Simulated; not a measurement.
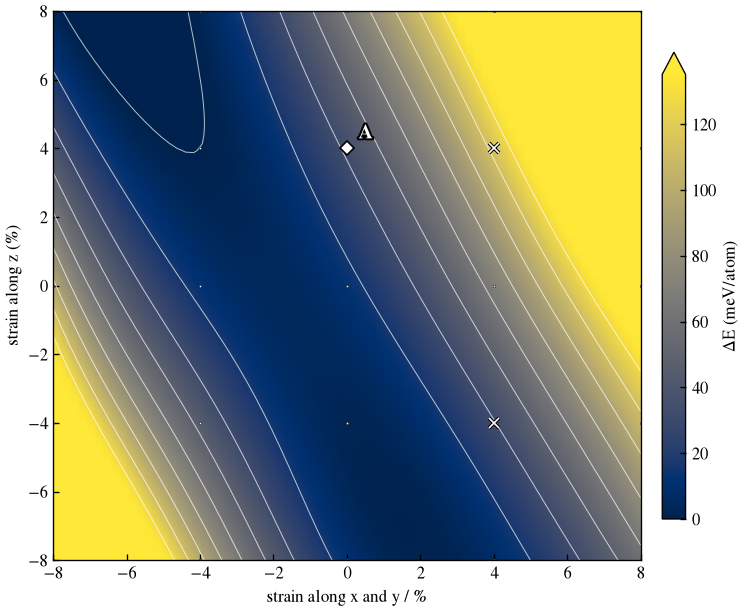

Ag (Im-3m, No. 229; 1 atom in the cell). 
- The cell is strained homogeneously, by one strain along x and y and another along z, with fractional coordinates fixed (x, y and z along the cube axes).
- First axis: strain along x and y. Second axis: strain along z.
- Grid: 5 × 5 points. At 2 points there is no value.
- Energies are in meV/atom, from the lowest grid point.
- The reference cell is the one listed in the database, not relaxed at this level.
- Theory: DFT r2SCAN, scalar-relativistic, plane waves, PAW. Settings: cutoff 650 eV, k-mesh 20×20×20, gaussian smearing 0.15 eV, no spin polarisation.

In the figure: a smooth colour map with a few white contour lines, crosses at grid points without a value, dots at the grid points, one colour for all values above the top of the scale, the point A. Between grid points the surface is interpolated.

Is A at rest? If not, where is it pushed?

A, at strain along x and y = 0 %, strain along z = 4 %, is not a stationary point. The computed force is 15 meV/atom for each 1 % towards smaller values of strain along x and y and 6.9 meV/atom for each 1 % towards smaller values of strain along z.
